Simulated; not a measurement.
Te3Pt2

Space group C2/m; the calculation finds a residual pressure of about −3 GPa at this fixed cell. The cell comes from a database of computed structures, not from a measurement.

```
CELL_PARAMETERS angstrom
6.95792 0.00000 0.00000
0.00000 4.01754 0.00000
-2.33708 0.00000 17.76214
ATOMIC_POSITIONS crystal
Te 0.24368 0.00000 0.73273
Te 0.74368 0.50000 0.73273
Te 0.46256 0.50000 0.89012
Te 0.96256 0.00000 0.89012
Te 0.35767 0.50000 0.57760
Te 0.85767 0.00000 0.57760
Te 0.25632 0.50000 0.26727
Te 0.75632 0.00000 0.26727
Te 0.03744 0.00000 0.10988
Te 0.53744 0.50000 0.10988
Te 0.14233 0.00000 0.42240
Te 0.64233 0.50000 0.42240
Pt 0.05034 0.50000 0.65428
Pt 0.55034 0.00000 0.65428
Pt 0.44966 0.00000 0.34572
Pt 0.94966 0.50000 0.34572
Pt 0.34770 0.00000 0.04173
Pt 0.84770 0.50000 0.04173
Pt 0.15230 0.50000 0.95827
Pt 0.65230 0.00000 0.95827
```

Method: DFT PBEsol, scalar-relativistic, plane waves, PAW.

**How does the converged density differ from a superposition of free atoms?**

Pt–Te (2.62 Å): Δρ is +0.09 e/Å³ at the midpoint, where it peaks: a build-up of bond charge. Pt–Pt (2.75 Å): Δρ is +0.07 e/Å³ at the midpoint. Over the whole cell, outside the masked cores, the largest gain, 0.1 e/Å³, lies 1.3 Å from a tellurium nucleus and 1.4 Å from a platinum one, and the largest loss lies at the edge of the masked core of Pt. In all about 0.25 e an atom is rearranged against the free atoms. Bader charges: Te +0.26 to +0.37 and Pt −0.50 to −0.40 e.

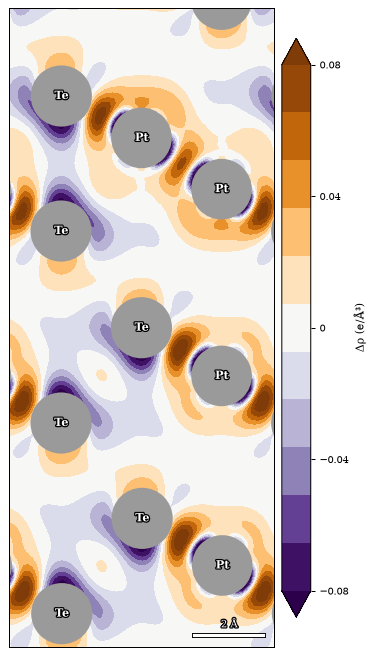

Computed deformation density: a map on the (010) plane of the conventional cell, with grey discs over the atomic cores.

Cores are masked to 0.9 Å (Te) and 0.9 Å (Pt).

Core electrons are frozen (PAW), so the fields are smoothed inside the atomic spheres.

Run time: 110 s on 2 threads of Intel(R) Xeon(R) Platinum 8259CL CPU @ 2.50GHz (Skylake/Cascade Lake), with other jobs on the host, peak memory 1.3 GiB.
